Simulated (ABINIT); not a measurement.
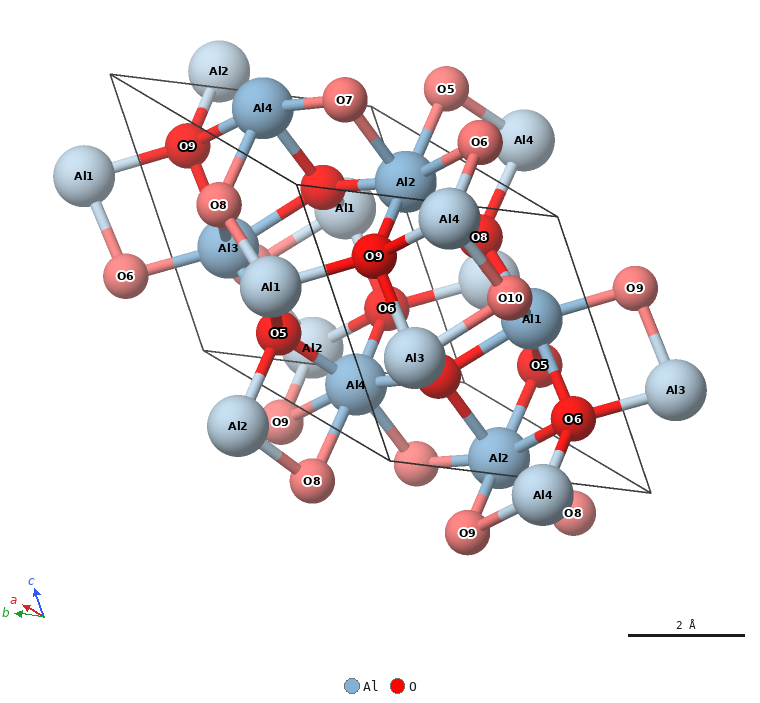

The structure as given in the input (ball-and-stick view of the reduced cell, seen at an oblique angle; neighbours outside the cell are drawn fainter; atoms are numbered from 1 in the order of the input). An atom can appear more than once, as a periodic image. Near neighbours in the periodic cell (some may lie outside the picture): Al has 6 O at 1.81 to 2.04 Å; O has 4 Al at 1.81 to 2.04 Å.

**Al₂O₃: single-point calculation (part 1 of 2)**

System: Al₂O₃ (10 atoms in the cell).
Method: Kohn-Sham DFT of a periodic cell, PBE, JTH PAW PBE v2.0, no spin polarisation (ABINIT 10.8.3).

The structure derives from an entry of the Crystallography Open Database.

**Input file**
```
# Pseudopotentials
pp_dirpath "./"
pseudos "Al.GGA_PBE-JTH.xml, O.GGA_PBE-JTH.xml"

# Structure
acell 3*1.0
rprim
     4.4980206081     2.5969334089     8.1860416085
    -4.4980206081     2.5969334089     8.1860416085
     0.0000000000    -5.1938668179     8.1860416085
ntypat 2
znucl 13 8
natom 10
typat 1 1 1 1 2 2 2 2 2 2
xred
     0.8459870000     0.8545960000     0.8539410000
     0.6474350000     0.6467440000     0.6524190000
     0.1545920000     0.1515700000     0.1403040000
     0.3512580000     0.3515790000     0.3580140000
     0.0618300000     0.7443250000     0.4408120000
     0.7563880000     0.4498990000     0.0570240000
     0.4539140000     0.0528170000     0.7552610000
     0.9232460000     0.2569970000     0.5637070000
     0.2416740000     0.5552870000     0.9529980000
     0.5496100000     0.9540840000     0.2504080000
chkprim 0
chksymtnons 0
tolsym 1.0e-6

# Plane-wave basis
ecut 23.0
pawecutdg 45.0
pawxcdev 0

# k points
kptopt 1
ngkpt 7 7 7
nshiftk 1
shiftk 0.0 0.0 0.0

# Exchange and correlation
ixc 11

# Bands and occupations
nband 30
occopt 3
tsmear 0.05 eV

# SCF cycle
nstep 100
tolvrs 1.0e-9

# Output
iomode 3
prtwf 0
prtden 0
prteig 0
prtebands 0
enunit 2
```

Run as:
```bash
mpirun --bind-to none -np 4 abinit run.abi > log 2>&1
```

**Log**
```
.Version 10.8.3 of ABINIT
 Symmetries : space group P1 (#  1); Bravais aP (primitive triclinic)
================================================================================
 Values of the parameters that define the memory need of the present run
     intxc =       0    ionmov =       0      iscf =      17    lmnmax =       8
     lnmax =       4     mgfft =      45  mpssoang =       2    mqgrid =    3001
     natom =      10  nloc_mem =       2    nspden =       1   nspinor =       1
    nsppol =       1      nsym =       1    n1xccc =       1    ntypat =       2
    occopt =       3   xclevel =       2
       mpw =        3059          nfft =       91125          nkpt =         172
Pmy_natom=         3
 PAW method is used; the additional fine FFT grid is defined by:
   mgfftf=        60    nfftf =    216000
================================================================================
================================================================================

--------------------------------------------------------------------------------
------------- Echo of variables that govern the present computation ------------
--------------------------------------------------------------------------------
 -outvars: echo values of preprocessed input variables --------
            acell      1.0000000000E+00  1.0000000000E+00  1.0000000000E+00 Bohr
              amu      2.69815390E+01  1.59994000E+01
          chkprim           0
      chksymtnons           0
             ecut      2.30000000E+01 Hartree
           enunit           2
                       outvar_i_n : Printing only first  50 k-points.
              ixc          11
                       outvar_i_n : Printing only first  50 k-points.
         kptrlatt        7    0    0      0    7    0      0    0    7
          kptrlen      6.29722885E+01
            natom          10
            nband          30
            ngfft          45      45      45
          ngfftdg          60      60      60
             nkpt         172
            nstep         100
             nsym           1
           ntypat           2
                       prtocc : prtvol=0, do not print more k-points.
           occopt           3
        pawecutdg      4.50000000E+01 Hartree
         pawxcdev           0
           prtden           0
        prtebands           0
           prteig           0
            prtwf           0
            rprim      4.4980206081E+00  2.5969334089E+00  8.1860416085E+00
                      -4.4980206081E+00  2.5969334089E+00  8.1860416085E+00
                       0.0000000000E+00 -5.1938668179E+00  8.1860416085E+00
          spgroup           1
           tolsym      1.00000000E-06
           tolvrs      1.00000000E-09
           tsmear      1.83746611E-03 Hartree
            typat      1  1  1  1  2  2  2  2  2  2
           useylm           1
                       outvars : Printing only first  50 k-points.
           xangst     -2.0491572236E-02 -1.0030563041E-02  1.1065857357E+01
                       1.6447527489E-03 -1.4648002634E-02  8.4324029840E+00
                       7.1931154951E-03  3.5117277264E-02  1.9340311819E+00
                      -7.6406024947E-04 -1.8127573177E-02  4.5954650821E+00
                      -1.6245087226E+00 -1.0371236593E-01  5.4016947781E+00
                       7.2952044175E-01  1.5009963141E+00  5.4724948069E+00
                       9.5471113359E-01 -1.3794477135E+00  5.4667810748E+00
                       1.5858391812E+00  7.2599618072E-02  7.5545588683E+00
                      -7.4647734274E-01 -1.5240780152E+00  7.5805890551E+00
                      -9.6274923784E-01  1.3781930342E+00  7.5985359787E+00
            xcart     -3.8723459415E-02 -1.8955017037E-02  2.0911439754E+01
                       3.1081322402E-03 -2.7680713271E-02  1.5934932223E+01
                       1.3593018278E-02  6.6362036317E-02  3.6547892528E+00
                      -1.4438646152E-03 -3.4256148633E-02  8.6841704264E+00
                      -3.0698765749E+00 -1.9598796748E-01  1.0207723746E+01
                       1.3785938382E+00  2.8364719496E+00  1.0341516410E+01
                       1.8041425718E+00 -2.6067783835E+00  1.0330719022E+01
                       2.9968017321E+00  1.3719339500E-01  1.4276047263E+01
                      -1.4106377370E+00 -2.8800900432E+00  1.4325237187E+01
                      -1.8193323874E+00  2.6044073832E+00  1.4359151958E+01
             xred      8.4598700000E-01  8.5459600000E-01  8.5394100000E-01
                       6.4743500000E-01  6.4674400000E-01  6.5241900000E-01
                       1.5459200000E-01  1.5157000000E-01  1.4030400000E-01
                       3.5125800000E-01  3.5157900000E-01  3.5801400000E-01
                       6.1830000000E-02  7.4432500000E-01  4.4081200000E-01
                       7.5638800000E-01  4.4989900000E-01  5.7024000000E-02
                       4.5391400000E-01  5.2817000000E-02  7.5526100000E-01
                       9.2324600000E-01  2.5699700000E-01  5.6370700000E-01
                       2.4167400000E-01  5.5528700000E-01  9.5299800000E-01
                       5.4961000000E-01  9.5408400000E-01  2.5040800000E-01
            znucl       13.00000    8.00000

================================================================================

 chkinp: Checking input parameters for consistency.

================================================================================
== DATASET  1 ==================================================================

--- !DatasetInfo
iteration_state: {dtset: 1, }
dimensions: {natom: 10, nkpt: 172, mband: 30, nsppol: 1, nspinor: 1, nspden: 1, mpw: 3059, }
cutoff_energies: {ecut:  23.0, pawecutdg:  45.0, }
electrons: {nelect:   4.80000000E+01, charge:   0.00000000E+00, occopt:   3.00000000E+00, tsmear:   1.83746611E-03, }
meta: {optdriver: 0, ionmov: 0, optcell: 0, iscf: 17, paral_kgb: 0, }
...

 Exchange-correlation functional for the present dataset will be:
  GGA: Perdew-Burke-Ernzerhof functional - ixc=11
  J.P.Perdew, K.Burke, M.Ernzerhof, PRL 77, 3865 (1996)

 Real(R)+Recip(G) space primitive vectors, cartesian coordinates (Bohr,Bohr^-1):
 R(1)=  4.4980206  2.5969334  8.1860416  G(1)=  0.1111600  0.0641783  0.0407197
 R(2)= -4.4980206  2.5969334  8.1860416  G(2)= -0.1111600  0.0641783  0.0407197
 R(3)=  0.0000000 -5.1938668  8.1860416  G(3)=  0.0000000 -0.1283565  0.0407197
 Unit cell volume ucvol=  5.7372986E+02 bohr^3
 Angles (23,13,12)=  5.52866708E+01  5.52866708E+01  5.52866708E+01 degrees

 Coarse grid specifications (used for wave-functions):

 getcut: wavevector=  0.0000  0.0000  0.0000  ngfft=  45  45  45
         ecut(hartree)=     23.000   => boxcut(ratio)=   2.10332

 Fine grid specifications (used for densities):

 getcut: wavevector=  0.0000  0.0000  0.0000  ngfft=  60  60  60
         ecut(hartree)=     45.000   => boxcut(ratio)=   2.04950

--- Pseudopotential description ------------------------------------------------
- pspini: atom type   1  psp file is ./Al.GGA_PBE-JTH.xml
 Pseudopotential format is: paw10
 basis_size (lnmax)=  4 (lmn_size=  8), orbitals=   0   0   1   1
 Spheres core radius: rc_sph= 1.90363307
 Shapefunction is SIN type: shapef(r)=[sin(pi*r/rshp)/(pi*r/rshp)]**2
 Radius for shape functions =  1.60786206
 Compensation charge density is not taken into account in XC energy/potential

- pspini: atom type   2  psp file is ./O.GGA_PBE-JTH.xml
 Pseudopotential format is: paw10
 basis_size (lnmax)=  4 (lmn_size=  8), orbitals=   0   0   1   1
 Spheres core radius: rc_sph= 1.41465230
 Shapefunction is SIN type: shapef(r)=[sin(pi*r/rshp)/(pi*r/rshp)]**2
 Radius for shape functions =  1.20231231
 Compensation charge density is not taken into account in XC energy/potential

   6.21259689E+02                                ecore*ucvol(ha*bohr**3)
--------------------------------------------------------------------------------

================================================================================

--- !BeginCycle
iteration_state: {dtset: 1, }
solver: {iscf: 17, nstep: 100, nline: 4, wfoptalg: 10, }
tolerances: {tolvrs: 1.00E-09, }
...

     iter   Etot(hartree)      deltaE(h)  residm     nres2
 ETOT  1  -106.10959011551    -1.061E+02 1.783E-01 1.388E+02
 ETOT  2  -105.97208343194     1.375E-01 1.530E-02 4.068E+01
 ETOT  3  -105.94245209235     2.963E-02 5.067E-03 3.020E+00
 ETOT  4  -105.94321494705    -7.629E-04 2.013E-03 2.885E-02
 ETOT  5  -105.94327297596    -5.803E-05 6.950E-04 3.937E-03
 ETOT  6  -105.94328181133    -8.835E-06 8.486E-04 2.147E-04
 ETOT  7  -105.94328266719    -8.559E-07 4.920E-04 5.347E-05
 ETOT  8  -105.94328283470    -1.675E-07 9.188E-04 1.256E-05
 ETOT  9  -105.94328290853    -7.382E-08 2.624E-04 3.045E-06
 ETOT 10  -105.94328290822     3.062E-10 3.361E-04 5.822E-07
 ETOT 11  -105.94328290852    -3.009E-10 2.262E-04 2.624E-07
 ETOT 12  -105.94328290831     2.136E-10 2.061E-04 1.190E-07
 ETOT 13  -105.94328290821     1.009E-10 2.073E-04 1.121E-08
 ETOT 14  -105.94328290821     4.405E-13 1.437E-04 5.622E-10

 At SCF step   14       nres2   =  5.62E-10 < tolvrs=  1.00E-09 =>converged.

 Cartesian components of stress tensor (hartree/bohr^3)
  sigma(1 1)= -3.26126939E-04  sigma(3 2)=  2.14897701E-05
  sigma(2 2)= -2.41670200E-04  sigma(3 1)=  2.96502381E-05
  sigma(3 3)= -2.67298848E-04  sigma(2 1)= -1.20079305E-05
```
